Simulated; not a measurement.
# BN: a failed or faulty run and its cure

System: BN (P3m1, 4 atoms in the cell).
Method of run A: DFT, PBE, plane waves, PAW.

The structure derives from a Materials Project entry. Text and figures count atoms from 1; the logs count them from 0 in places.

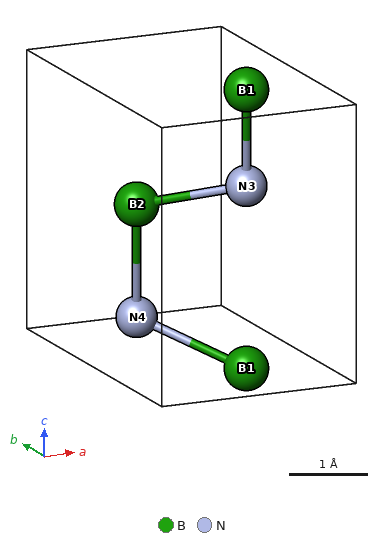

Figure 1. The structure as given in the input (ball-and-stick view of the cell of the calculation, seen at an oblique angle; atoms are numbered from 1 in the order of the input). An atom can appear more than once, as a periodic image. Near neighbours in the periodic cell (some may lie outside the picture): B has 4 N at 1.46 to 1.71 Å; N has 4 B at 1.46 to 1.71 Å.

### Input, run A
```yaml
crystal:
  lattice:
    - [2.554580096, 0.0, 0.0]
    - [-1.277290048, 2.2123312591, 0.0]
    - [0.0, 0.0, 4.2245145352]
  atoms:
    - { symbol: B, position: [0.6666666667, 0.3333333333, 0.9881273163] }
    - { symbol: B, position: [0.3333333333, 0.6666666667, 0.5114843931] }
    - { symbol: "N", position: [0.6666666667, 0.3333333333, 0.6429476645] }
    - { symbol: "N", position: [0.3333333333, 0.6666666667, 0.1074406261] }
basis:
  ecutwfc: 420
kpoints:
  mp_grid: { grid: [12, 12, 6] }
hamiltonian:
  xc: pbe
scf:
  occupations: { method: gaussian, width: 0.05 }
  convergence: { dr2_threshold: -1.0e-06 }
  max_iter: 75
output:
  forces: true
  eigenvalues: true
  stress: true
```

Launched with:
```bash
dft run input.yaml --threads 2 --pin off --max-ram 5120MiB --backend cpu --events-out ev --progress --plain --runs-dir out
```

Hardware: 2 threads of Intel Xeon @ 2.50GHz (Skylake/Cascade Lake), 192 GiB of memory available, shared host.

### Output (run A)
```
Error: invalid value for `scf.convergence.dr2_threshold`: must be finite and > 0; got -0.000001 eV
```

> What should be changed in this input?

The input was spoiled on purpose: a threshold that can't be met (`scf.convergence.dr2_threshold`). The program refused the input: “invalid value for `scf.convergence.dr2_threshold`: must be finite and > 0; got -0.000001 eV”

A run of the same system that converges differs from this input as follows (lines with − go, lines with + come):
```diff
-  convergence: { dr2_threshold: -1.0e-06 }
-  max_iter: 75
```

### Output, shortened to warnings, some set-up lines, iterations and results (run B)
```
Basis set: ecut = 420 eV, 465 PW (Γ), exchange–correlation on 36×36×60 points (8 copies of the dense FFT grid, shifted against one another)
Symmetry: 6 space group operations
k-points: 100 of 864 (time reversal used)
Initial density: superposition of atomic densities (neutral atoms: chi_scale 0, normalization atom), corrected by the library's trained network
[...]
SCF iter   1: F=—  HF=-1084.124928 eV  |F-HF|=—  |Δ(HF+E_count)|=         —  Δρ=3.61e-3  dr2=1.80e-3  ethr=1.77e-3  ⟨swp⟩=5.7  Hψ=6458  notcnv=0
SCF iter   2: F=—  HF=-1084.125022 eV  |F-HF|=—  |Δ(HF+E_count)|=   9.42e-5  Δρ=1.56e-3  dr2=3.31e-4  ethr=1.13e-5  ⟨swp⟩=2.6  Hψ=2824  notcnv=0
SCF iter   3: F=—  HF=-1084.125120 eV  |F-HF|=—  |Δ(HF+E_count)|=   9.82e-5  Δρ=7.47e-4  dr2=5.52e-5  ethr=2.07e-6  ⟨swp⟩=2.1  Hψ=1773  notcnv=0
SCF iter   4: F=—  HF=-1084.125163 eV  |F-HF|=—  |Δ(HF+E_count)|=   4.24e-5  Δρ=1.67e-4  dr2=3.95e-6  ethr=3.45e-7  ⟨swp⟩=2.0  Hψ=1837  notcnv=0
SCF iter   5: F=—  HF=-1084.125165 eV  |F-HF|=—  |Δ(HF+E_count)|=   2.42e-6  Δρ=5.52e-5  dr2=3.17e-7  ethr=2.47e-8  ⟨swp⟩=2.1  Hψ=1858  notcnv=0
SCF iter   6: F=-1084.125165 eV  HF=-1084.125165 eV  |F-HF|=1.28e-8  |Δ(HF+E_count)|=   4.29e-7  Δρ=1.59e-5  dr2=5.28e-8  ethr=6.25e-10  ⟨swp⟩=5.2  Hψ=5626  notcnv=0
SCF 1 converged in 6 iterations: F = -1084.125165 eV  dr2 = 5.28e-8
SCF converged after 6 iterations
Free energy (F): -1084.125165 eV
Harris-Foulkes:  -1084.125165 eV  (|F-HF|=1.28e-8)
Internal energy: -1084.125165 eV  (E = F + TS)
E sigma→0 (E₀):  -1084.125165 eV
Fermi energy:    13.785653 eV
--- Per-component energies (eV) ---
  E_band       = 50.498294
  E_kinetic    = 371.088147
  E_local      = -363.912056  (includes V_loc(G=0)·N_el)
  E_nonlocal   = 113.419102
  E_hartree    = 103.571426
  E_xc         = -186.798427
  E_vxc        = -232.330103  (∫ρ·V_xc dr)
  E_paw        = -412.920514  (= ΣΔE_a)
  E_vpaw       = -44.910787  (= ΣTr[D̂ρ^β])
  E_aug_tail   = 0.000200  (compensation charges beyond the density's cutoff)
  E_ewald      = -708.573042
  E_smearing   = -0.000000  (= −TS)
  E_closure    = 0.000000  (closes the sum)
  Σ components = -1084.125165   (vs F -1084.125165, Δ=0.00e0)
--- Forces (eV/Å), atoms counted from 1 ---
  atom   1  B      0.00000000     0.00000000     2.57063903
  atom   2  B      0.00000000    -0.00000000    -1.25610734
  atom   3  N      0.00000000    -0.00000000    -4.29522254
  atom   4  N     -0.00000000     0.00000000     2.98063823
  max |Σ_I F_I| component: 5.26e-5 eV/Å
--- Stress (GPa, compression-positive) ---
        0.663728       0.000000       0.000000
        0.000000       0.663728      -0.000000
        0.000000      -0.000000      14.090890
  P = ⅓ Tr σ = 5.1394 GPa (51.394 kbar)
```

### The two runs side by side

| quantity | run A | run B |
| --- | --- | --- |
| outcome | refused | converged |
| free energy per atom (eV) | – | −271.0313 |
| gap on the mesh (eV) | – | 5.14 |
| pressure (GPa) | – | 5.14 |
| volume per atom (Å³) | – | 5.97 |
| largest force (eV/Å) | – | 4.295 |
| SCF iterations | – | 6 |
| irreducible k-points | – | 100 |
| plane waves at Γ | – | 465 |
